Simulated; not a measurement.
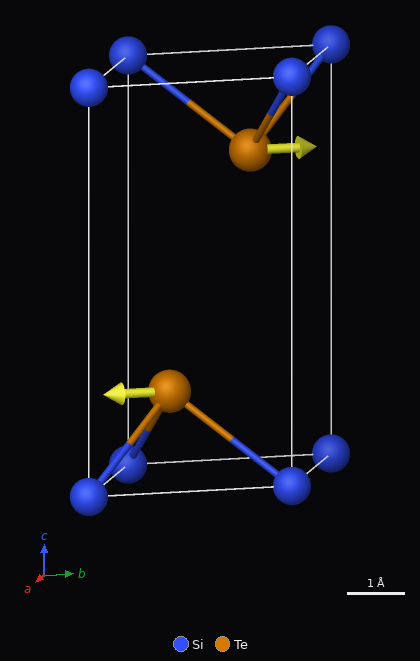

One vibrational mode of a crystal of SiTe2 at the zone centre. The yellow arrows are the displacements of the atoms (eigenvector over the root of the mass), of arbitrary overall length and sign. The picture is a ball-and-stick view of the cell of the calculation, seen slightly off an axis.

The calculation used an electronic-structure code, DFT PBE, scalar-relativistic, plane waves, PAW. Set-up: plane-wave cutoff 420 eV; k-point mesh 12 × 12 × 8; occupations fermi dirac; smearing width 0.15 eV; no spin polarisation.

The frequencies depend somewhat on the k-mesh and the smearing.

Give the symmetry, activity and frequency of this mode.

This is the E_g mode (doubly degenerate; one member of the set is drawn) at 9.9 meV, the lowest optical level, Raman-active by symmetry. The Si atoms stay at rest; atoms of one kind move against one another, with no net shift of their sublattice.

Time and hardware: a run of the PBE phonon calculation behind this needed 10 min (wall time) on one thread of Intel Xeon Platinum 8259CL (Skylake/Cascade Lake), with a peak memory of 1.7 GiB. The host was shared with other jobs. The program was a development build.
